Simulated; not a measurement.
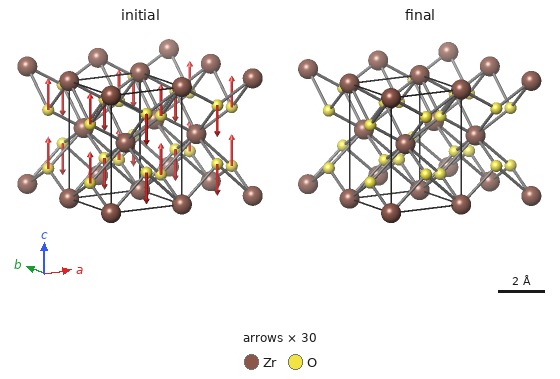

The structure of crystalline ZrO2 (set up in P4_2/nmc) before (left) and after (right) a relaxation, at one scale. The red arrows give the displacements (the part carried along by the change of the cell is left out), 30 times their true length.

Style: ball-and-stick. Shown: the cell of the calculation, repeated 2 × 2 × 1 with one cell outlined, from a free direction.

Case: relaxed at 7 GPa.

All numbers below come from DFT PBE, scalar-relativistic, plane waves, PAW.

Input file:
```yaml
crystal:
  lattice:
    - [3.6210341431, 0.0, 0.0]
    - [0.0, 3.6210341431, 0.0]
    - [0.0, 0.0, 5.282818226]
  atoms:
    - { symbol: Zr, position: [0.0, 0.0, 0.0] }
    - { symbol: Zr, position: [0.5, 0.5, 0.5] }
    - { symbol: O, position: [0.0, 0.5, 0.1927796124] }
    - { symbol: O, position: [0.0, 0.5, 0.6927796124] }
    - { symbol: O, position: [0.5, 0.0, 0.3072203876] }
    - { symbol: O, position: [0.5, 0.0, 0.8072203876] }
basis:
  ecutwfc: 420
kpoints:
  mp_grid: { grid: [6, 6, 6] }
hamiltonian:
  xc: pbe
scf:
  occupations: { method: fixed }
output:
  forces: true
  stress: true
  eigenvalues: true
relax:
  adjacent_minimum: "off"
  f_tol: 0.001
  max_steps: 60
  cell: { stress_tol: 0.02, p_target: 7.0 }
```

Launched with:
```bash
dft run input.yaml --threads 1 --pin off --max-ram 3072MiB --backend cpu --events-out ev --progress --plain --runs-dir out
```

Question: What changed between the two?

Answer: Over 6 accepted moves (8 points after the start) the energy rises by 56.3 meV per cell of the calculation. With the target pressure of 7 GPa, the enthalpy E + pV changes by −61.4 meV per cell of the calculation. The largest force component goes from 0.00028 to 0.00013 eV/Å. The pressure goes from 0.00 to 6.99 GPa. At 2 points the geometry stayed and the basis and grid were re-selected for the new cell (energy shift of 9.8 meV per cell of the calculation at most each time). The largest moves relative to the cell, 0.048 Å, are those of O3, O4, O5 and O6. O6 goes along −c. Zr stays in place. The drawn cell changes as follows: a = b 3.621 → 3.586 Å (−1.0 %), c 5.283 → 5.178 Å (−2.0 %); the volume changes by −3.9 %. Some distances before and after: Zr1–O4 2.431 → 2.365 Å. Bond angles that change, for instance: Zr2–O3–Zr2 96.3° → 98.6°. The space group stays P4_2/nmc (No. 137). The run took 20 s on 1 thread of AMD EPYC 9R45 96-Core Processor (Zen 5), on a shared host, peak memory 0.43 GiB.
